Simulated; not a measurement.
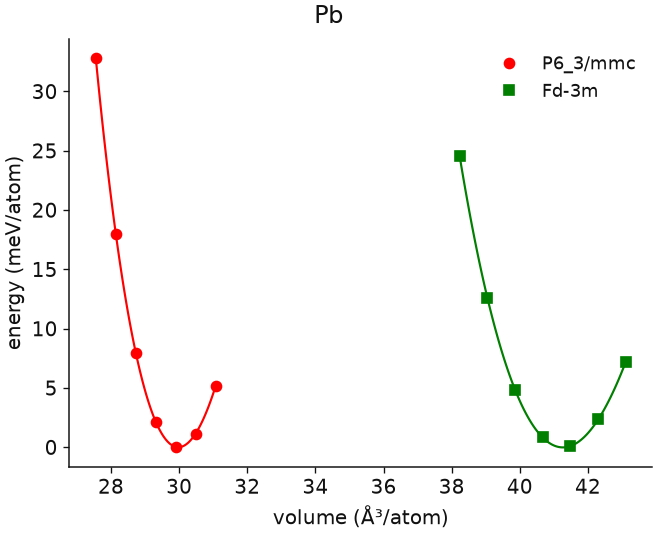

Plotted: energy against volume, with one curve for each structure, for Pb. Each energy curve has its own zero, so the curves don't rank the structures.

Method: all-electron LAPW DFT, no spin polarisation; energies at scaled volumes of the given cell, shape and fractions fixed, counted from the fit's minimum, third-order Birch-Murnaghan fit. Level: PBEsol.

```tsv
setting	value
occupations	Fermi–Dirac
smearing width	0.05 eV
potentials	all electron LAPW, scalar relativistic
```

Settings that differ: P6_3/mmc: k mesh 9×9×5; Fd-3m: k mesh 7×7×7.

The numbers behind the figure:

P6_3/mmc:
| volume (Å³/atom) | energy (meV/atom) |
| --- | --- |
| 27.55 | 32.80 |
| 28.14 | 18.00 |
| 28.73 | 7.97 |
| 29.31 | 2.15 |
| 29.90 | 0.03 |
| 30.49 | 1.16 |
| 31.07 | 5.17 |

Fd-3m:
| volume (Å³/atom) | energy (meV/atom) |
| --- | --- |
| 38.23 | 24.55 |
| 39.05 | 12.62 |
| 39.86 | 4.86 |
| 40.67 | 0.83 |
| 41.49 | 0.12 |
| 42.30 | 2.35 |
| 43.11 | 7.23 |

Limits of the calculation: spin-orbit coupling left out, heavy elements; the atomic fractions, and in a volume scan the shape, are frozen while scaling, which makes layered, chain and framework solids too stiff.

Of two timed runs behind this (PBEsol equation of state; inputs of 2 atoms), the shorter took 2.5 min of wall time and the longer 6 min, on one thread of Intel Xeon at 2.5 GHz (Skylake/Cascade Lake). The hosts were shared, and the program was a development build.
